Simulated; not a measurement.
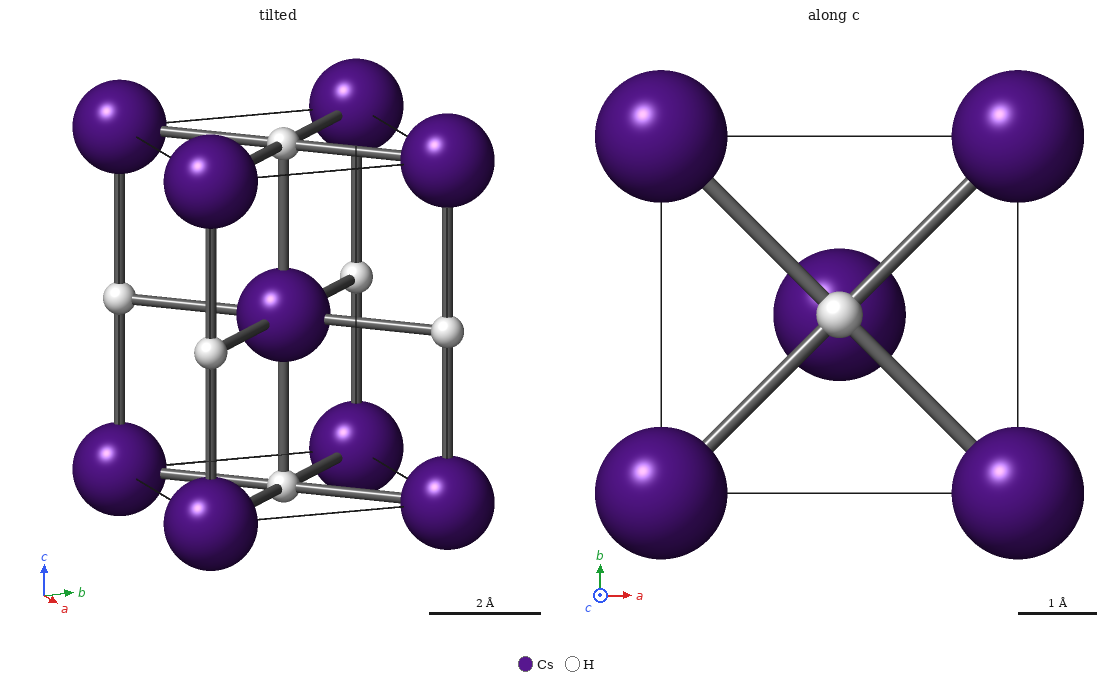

A ball-and-stick rendering, viewed slightly off an axis and along the c axis. The conventional unit cell is drawn as a box.

Give a description of the structure.

- The stoichiometry is CsH.
- Its lattice is body-centred tetragonal, its space group I4/mmm (No. 139).
- The cell comprises 2 formula units: 2 Cs, 2 H.
- Cs bonds to six H in an octahedral arrangement at about 3.2 to 3.3 Å. The coordination shell of H holds six Cs in an octahedral arrangement at about 3.2 to 3.3 Å.
- The bonds build a three-dimensional framework.

The structure was taken from a structure as deposited in the Crystallography Open Database. The cell was then strained or its atoms displaced on purpose. An electronic-structure calculation with the program was run on it.

Timing: the run behind this (2 atoms in its input) took 4 s of wall time on one thread of Intel Xeon 6975P-C (Granite Rapids), with a peak memory of 0.44 GiB. The host was shared, and the program was a development build.
